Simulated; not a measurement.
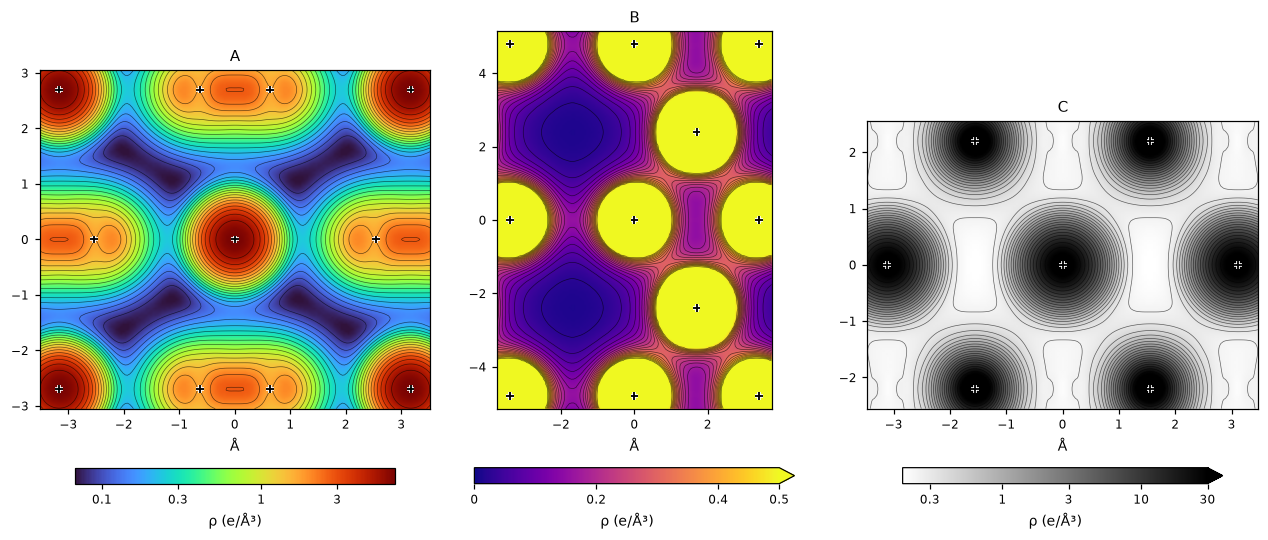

The valence electron density of 3 systems, each on a plane through atoms (crosses mark nuclei in the plane).

Theory: DFT PBEsol, scalar-relativistic, plane waves, PAW.

System 1: Sb2Au, the (101) plane of the conventional cell. Space group Fm-3m; computed without spin polarisation.

```xyz
12
Lattice="6.7743 0.0000 0.0000 0.0000 6.7743 0.0000 0.0000 0.0000 6.7743" Properties=species:S:1:pos:R:3 pbc="T T T"
Sb    1.6936    1.6936    1.6936
Sb    5.0808    5.0808    1.6936
Sb    5.0808    1.6936    5.0808
Sb    1.6936    5.0808    5.0808
Sb    5.0808    1.6936    1.6936
Sb    1.6936    5.0808    1.6936
Sb    1.6936    1.6936    5.0808
Sb    5.0808    5.0808    5.0808
Au    0.0000    0.0000    0.0000
Au    3.3872    3.3872    0.0000
Au    3.3872    0.0000    3.3872
Au    0.0000    3.3872    3.3872
```

System 2: CaC2, the (110) plane of the conventional cell. Space group I4/mmm.

System 3: HfCo, the (101) plane of the conventional cell. Space group Pm-3m; computed without spin polarisation.

```yaml
crystal:
  lattice:
    - [3.11590, 0.00000, 0.00000]
    - [0.00000, 3.11590, 0.00000]
    - [0.00000, 0.00000, 3.11590]
  atoms:
    - { symbol: Hf, position: [0.50000, 0.50000, 0.50000] }
    - { symbol: Co, position: [0.00000, 0.00000, 0.00000] }
```

Which map belongs to which system?

Answer. Panel A is system 2, CaC2: the plane holds Ca and C. C–C (1.26 Å): ρ at the midpoint is about 2.8 e/Å³. Panel B is system 1, Sb2Au: the plane holds Sb and Au. Sb–Au (2.93 Å): ρ at the midpoint is about 0.29 e/Å³. Panel C is system 3, HfCo: the plane holds Hf and Co. Hf–Co (2.70 Å): ρ is about 0.29 e/Å³ halfway.

Cost: 3 timed runs behind this (inputs of 2 to 3 atoms) needed 12 to 30 s of wall time each, on one thread of various Intel Xeon processors. Launch command: `dft run input.yaml --threads 1 --pin off --max-ram 2560MiB --backend cpu --events-out ev --progress --plain --runs-dir out`. The hosts were shared, and the program was a development build.
